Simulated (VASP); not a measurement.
# Dielectric calculation of ZrO₂ (part 1 of 2)

ZrO₂ (12 atoms in the cell), computed with Kohn-Sham DFT of a periodic cell, PBE, VASP PAW PBE potentials, recommended (VASP 6.6.1).

The structure derives from an entry of the Crystallography Open Database. The run did not end well. It belongs to a series of runs on one base structure; here: grid = ENCUT=460 k=4x4x3 EDIFF=1e-08 PREC=Accurate LREAL=False SIGMA=0.01.

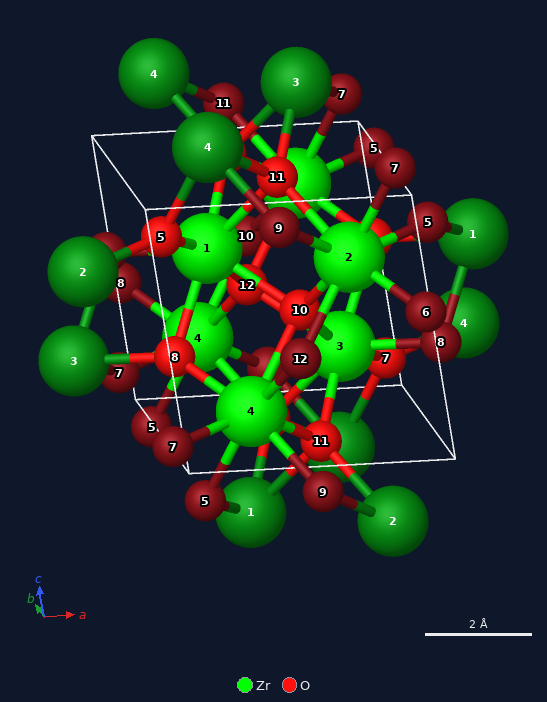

**Figure 1.** The structure (ball-and-stick view of the cell of the calculation, seen at an oblique angle; neighbours outside the cell are drawn fainter; atoms are numbered from 1 in the order of the input). Near neighbours in the crystal (not all of them lie inside the picture): Zr has 7 O at 2.05 to 2.27 Å; O has 3 Zr at 2.05 to 2.16 Å; O has 4 Zr at 2.15 to 2.27 Å.

## INCAR
```
PREC = Accurate
ENCUT = 460
EDIFF = 1E-8
ISMEAR = 0
SIGMA = 0.01
LREAL = F
LASPH = T
NELM = 100
ALGO = Normal
ISIF = 2
LWAVE = F
LCHARG = F
GGA = PE
LEPSILON = T
```

## KPOINTS
```
Automatic mesh
0
Gamma
  4 4 3
```

## POSCAR
```
ZrO2
1.0
    5.1487000000      0.0000000000      0.0000000000
    0.0000000000      5.2023000000      0.0000000000
   -0.8477618041      0.0000000000      5.2551587544
Zr O
4 8
Direct
    0.2762000000      0.4603000000      0.7090000000
    0.7238000000      0.9603000000      0.7910000000
    0.7238000000      0.5397000000      0.2910000000
    0.2762000000      0.0397000000      0.2090000000
    0.0694000000      0.1685000000      0.8463000000
    0.9306000000      0.6685000000      0.6537000000
    0.9306000000      0.8315000000      0.1537000000
    0.0694000000      0.3315000000      0.3463000000
    0.4490000000      0.7441000000      0.9792000000
    0.5510000000      0.2441000000      0.5208000000
    0.5510000000      0.2559000000      0.0208000000
    0.4490000000      0.7559000000      0.4792000000
```

Machine: 1 thread of Intel Xeon (Granite Rapids), 64 GiB of memory available, shared host.

Launch command:
```bash
cat potpaw_PBE.64/Zr_sv/POTCAR potpaw_PBE.64/O/POTCAR > POTCAR
mpirun -np 1 vasp_std > vasp.out
```

## OSZICAR
```
N       E                     dE             d eps       ncg     rms          rms(c)
DAV:   1     0.904930358458E+03    0.90493E+03   -0.50970E+04  2394   0.157E+03
DAV:   2    -0.609061432371E+02   -0.96584E+03   -0.93557E+03  2983   0.457E+02
DAV:   3    -0.133656313763E+03   -0.72750E+02   -0.72429E+02  3212   0.120E+02
DAV:   4    -0.138670825647E+03   -0.50145E+01   -0.50111E+01  3724   0.255E+01
DAV:   5    -0.138923910513E+03   -0.25308E+00   -0.25307E+00  3148   0.435E+00    0.525E+01
DAV:   6    -0.114837542446E+03    0.24086E+02   -0.13391E+02  3057   0.527E+01    0.225E+01
DAV:   7    -0.115101706702E+03   -0.26416E+00   -0.97612E+00  3340   0.128E+01    0.125E+01
DAV:   8    -0.115087106673E+03    0.14600E-01   -0.88493E-01  2937   0.478E+00    0.133E+00
DAV:   9    -0.115077870428E+03    0.92362E-02   -0.22461E-01  2948   0.185E+00    0.725E-01
DAV:  10    -0.115079232504E+03   -0.13621E-02   -0.32803E-02  2969   0.966E-01    0.285E-01
[... 174 further cycles ...]
RMM:  13    -0.181760978737E+01   -0.15771E-04   -0.66252E-05  6302   0.324E-03    0.176E-04
RMM:  14    -0.181760941096E+01    0.37641E-06   -0.35784E-05  6289   0.207E-03    0.263E-04
RMM:  15    -0.181761665478E+01   -0.72438E-05   -0.24980E-05  6164   0.150E-03    0.149E-04
RMM:  16    -0.181761983355E+01   -0.31788E-05   -0.14466E-05  6191   0.114E-03    0.133E-04
RMM:  17    -0.181762481069E+01   -0.49771E-05   -0.10155E-05  5933   0.982E-04    0.595E-05
RMM:  18    -0.181762890076E+01   -0.40901E-05   -0.82797E-06  6100   0.875E-04    0.874E-05
RMM:  19    -0.181762497677E+01    0.39240E-05   -0.46622E-06  5843   0.817E-04    0.544E-05
RMM:  20    -0.181762573651E+01   -0.75974E-06   -0.33893E-06  5693   0.767E-04    0.465E-05
RMM:  21    -0.181762673273E+01   -0.99622E-06   -0.30217E-06  5428   0.746E-04    0.334E-05
RMM:  22    -0.181762762060E+01   -0.88787E-06   -0.14364E-06  5355   0.731E-04    0.186E-05
```

## Parts of OUTCAR
```
PREC = Accurate
   ENCUT = 460
   EDIFF = 1E-8
   ISMEAR = 0
   LREAL = F
   LASPH = T
   NELM = 100
   ISIF = 2
   GGA = PE
   LEPSILON = T

 Found     21 irreducible k-points:

 Following reciprocal coordinates:
            Coordinates               Weight
  0.000000  0.000000  0.000000      1.000000
  0.250000  0.000000  0.000000      2.000000
  0.500000  0.000000  0.000000      1.000000
  0.000000  0.250000  0.000000      2.000000
  0.250000  0.250000  0.000000      4.000000
  0.500000  0.250000  0.000000      2.000000
   k-points           NKPTS =     21   k-points in BZ     NKDIM =     21   number of bands    NBANDS=     57
   number of dos      NEDOS =    301   number of ions     NIONS =     12
   total plane-waves  NPLWV =  51840
   dimension x,y,z NGX =    36 NGY =   36 NGZ =   40
   dimension x,y,z NGXF=    72 NGYF=   72 NGZF=   80
   ions per type =               4   8
   NGX,Y,Z   is equivalent  to a cutoff of  11.62, 11.50, 12.49 a.u.
   NGXF,Y,Z  is equivalent  to a cutoff of  23.25, 23.01, 24.98 a.u.
 SYSTEM =  unknown system
   PREC   = accura    normal or accurate (medium, high low for compatibility)
   ISTART =      0    job   : 0-new  1-cont  2-samecut
   ICHARG =      2    charge: 1-file 2-atom 10-const
   ISPIN  =      1    spin polarized calculation?
   LNONCOLLINEAR =      F non collinear calculations
   LSORBIT =      F    spin-orbit coupling
   LASPH  =      T    aspherical Exc in radial PAW
   ENCUT  =  460.0 eV  33.81 Ry    5.81 a.u.   9.00  9.10  9.31*2*pi/ulx,y,z
   NELM   =    100;   NELMIN=  2; NELMDL= -5     # of ELM steps
   EDIFF  = 0.1E-07   stopping-criterion for ELM
   LREAL  =      F    real-space projection
   EDIFFG = 0.1E-06   stopping-criterion for IOM
   NSW    =      0    number of steps for IOM
   IBRION =     -1    ionic relax: 0-MD 1-quasi-New 2-CG
   NFREE  =      0    steps in history (QN), initial steepest desc. (CG)
   ISIF   =      2    stress and relaxation
   ISYM   =      2    0-nonsym 1-usesym 2-fastsym
   POTIM  = 0.5000    time-step for ionic-motion
   TEBEG  =    0.0;   TEEND  =   0.0 temperature during run
   PSTRESS=    0.0 pullay stress
   NELECT =      96.0000    total number of electrons
   NUPDOWN=      -1.0000    fix difference up-down
   EMIN   =  10.00;   EMAX   =-10.00  energy-range for DOS
   EFERMI =   0.00;   METHOD = LEGACY
   ISMEAR =     0;   SIGMA  =   0.01  broadening in eV -4-tet -1-fermi 0-gaus
   EFERMI_NEDOS =   21; number of points for ismear=-14 and -15
   IALGO  =     38    algorithm
   IMIX   =      4    mixing-type and parameters
     AMIX     =   0.40;   BMIX     =  1.00
     AMIX_MAG =   1.60;   BMIX_MAG =  1.00
  volume/ion in A,a.u.               =      11.73        79.16
  Fermi-wavevector in a.u.,A,eV,Ry     =   1.441028  2.723147 28.253322  2.076561
  Thomas-Fermi vector in A             =   2.559706
   LORBIT       =      0    0 simple, 1 ext, 2 COOP (PROOUT), +10 PAW based schemes
   GGA     = PE    functional components
   LHFCALC =     F    Hartree Fock is set to
   AEXX    =    0.0000 exact exchange contribution
   IVDW    =     0    specifies the selected vdW correction
   LEPSILON=     T    determine dielectric tensor
   LRPA    =     F    only Hartree local field effects (RPA)
 non-spin polarized calculation
 Gauss-broadening in eV      SIGMA  =   0.01
  energy-cutoff  :      460.00
  volume of cell :      140.76
 maximum number of plane-waves:      3184
   NGX = 17   NGY = 19   NGZ = 19

--------------------------------------- Ionic step        1  -------------------------------------------

 number of electron      96.0000013 magnetization

 E-fermi :   5.9574     XC(G=0): -11.3431     alpha+bet :-14.8010

 val. band max:        5.9048474120   @ k =   0.0000   0.0000   0.0000
 cond. band min:       9.5727192807   @ k =   0.5000   0.0000   0.0000
 fundamental gap:      3.6678718687
 Fermi energy:         5.9573843138

 k-point     1 :       0.0000    0.0000    0.0000
  band No.  band energies     occupation
      1     -41.6322      2.00000
      2     -41.5704      2.00000
      3     -41.5622      2.00000
      4     -41.5621      2.00000
      5     -20.2797      2.00000
      6     -20.2195      2.00000
      7     -20.2137      2.00000
      8     -19.8718      2.00000
      9     -19.7877      2.00000
     10     -19.7297      2.00000
     11     -19.6731      2.00000
     12     -19.6411      2.00000
     13     -19.6032      2.00000
     14     -19.5701      2.00000
     15     -19.5266      2.00000
     16     -19.4519      2.00000
     17     -11.7092      2.00000
     18     -10.7351      2.00000
     19     -10.5720      2.00000
     20     -10.4817      2.00000
     21      -9.9134      2.00000
     22      -9.8371      2.00000
     23      -9.6245      2.00000
     24      -9.5204      2.00000
     25       0.8809      2.00000
     26       0.8848      2.00000
     27       1.3381      2.00000
     28       1.4858      2.00000
     29       1.4890      2.00000
     30       1.8362      2.00000
     31       2.6797      2.00000
     32       2.8384      2.00000
     33       3.1136      2.00000
     34       3.3068      2.00000
     35       3.3590      2.00000
     36       3.4190      2.00000
     37       4.0175      2.00000
     38       4.0624      2.00000
     39       4.1113      2.00000
     40       4.1552      2.00000
     41       4.2662      2.00000
     42       4.7102      2.00000
     43       4.8021      2.00000
     44       5.0884      2.00000
     45       5.3091      2.00000
     46       5.4033      2.00000
     47       5.6883      2.00000
     48       5.9048      2.00000
     49       9.9363      0.00000
     50      10.2797      0.00000
     51      10.5579      0.00000
     52      10.8302      0.00000
     53      10.9136      0.00000
     54      11.3093      0.00000
     55      11.4073      0.00000
     56      11.7161      0.00000
     57      11.7653      0.00000

 k-point     2 :       0.2500    0.0000    0.0000
  band No.  band energies     occupation
      1     -41.6229      2.00000
      2     -41.5728      2.00000
      3     -41.5716      2.00000
      4     -41.5597      2.00000
      5     -20.2025      2.00000
      6     -20.1884      2.00000
      7     -20.1521      2.00000
      8     -19.9149      2.00000
      9     -19.7534      2.00000
     10     -19.7397      2.00000
     11     -19.7178      2.00000
     12     -19.6942      2.00000
     13     -19.6030      2.00000
     14     -19.5977      2.00000
     15     -19.5479      2.00000
     16     -19.5048      2.00000
     17     -11.4697      2.00000
     18     -10.5930      2.00000
     19     -10.5863      2.00000
     20     -10.5139      2.00000
     21      -9.8650      2.00000
     22      -9.8526      2.00000
     23      -9.8034      2.00000
     24      -9.6723      2.00000
     25       0.9901      2.00000
     26       1.1245      2.00000
     27       1.2880      2.00000
     28       1.4767      2.00000
     29       1.5011      2.00000
     30       2.0054      2.00000
     31       2.5396      2.00000
     32       2.6131      2.00000
     33       3.0440      2.00000
     34       3.0681      2.00000
     35       3.5226      2.00000
     36       3.6213      2.00000
     37       3.6561      2.00000
     38       3.9468      2.00000
     39       4.2718      2.00000
     40       4.3427      2.00000
     41       4.5035      2.00000
     42       4.6493      2.00000
     43       4.7944      2.00000
     44       5.0888      2.00000
     45       5.2204      2.00000
     46       5.3555      2.00000
     47       5.4107      2.00000
     48       5.8703      2.00000
     49       9.8896      0.00000
     50      10.1611      0.00000
     51      10.4684      0.00000
     52      10.6917      0.00000
     53      11.2032      0.00000
     54      11.2297      0.00000
     55      11.3186      0.00000
     56      11.6059      0.00000
     57      12.0955      0.00000

 k-point     3 :       0.5000    0.0000    0.0000
  band No.  band energies     occupation
      1     -41.6066      2.00000
      2     -41.5879      2.00000
      3     -41.5746      2.00000
      4     -41.5578      2.00000
      5     -20.1873      2.00000
      6     -20.0471      2.00000
      7     -19.9596      2.00000
      8     -19.9584      2.00000
      9     -19.9500      2.00000
     10     -19.8234      2.00000
     11     -19.7072      2.00000
     12     -19.7004      2.00000
     13     -19.6225      2.00000
     14     -19.5953      2.00000
     15     -19.5704      2.00000
     16     -19.5424      2.00000
     17     -11.1208      2.00000
     18     -10.6119      2.00000
     19     -10.5395      2.00000
     20     -10.3589      2.00000
     21     -10.2190      2.00000
     22      -9.8981      2.00000
     23      -9.8007      2.00000
     24      -9.7677      2.00000
     25       0.8752      2.00000
     26       1.3734      2.00000
     27       1.4706      2.00000
     28       1.6412      2.00000
     29       1.7212      2.00000
     30       1.8381      2.00000
     31       2.4210      2.00000
     32       2.6172      2.00000
     33       2.7953      2.00000
     34       3.0146      2.00000
     35       3.3814      2.00000
     36       3.3885      2.00000
     37       3.7884      2.00000
     38       4.1547      2.00000
     39       4.2847      2.00000
     40       4.3179      2.00000
     41       4.4512      2.00000
     42       4.6388      2.00000
     43       4.6540      2.00000
```
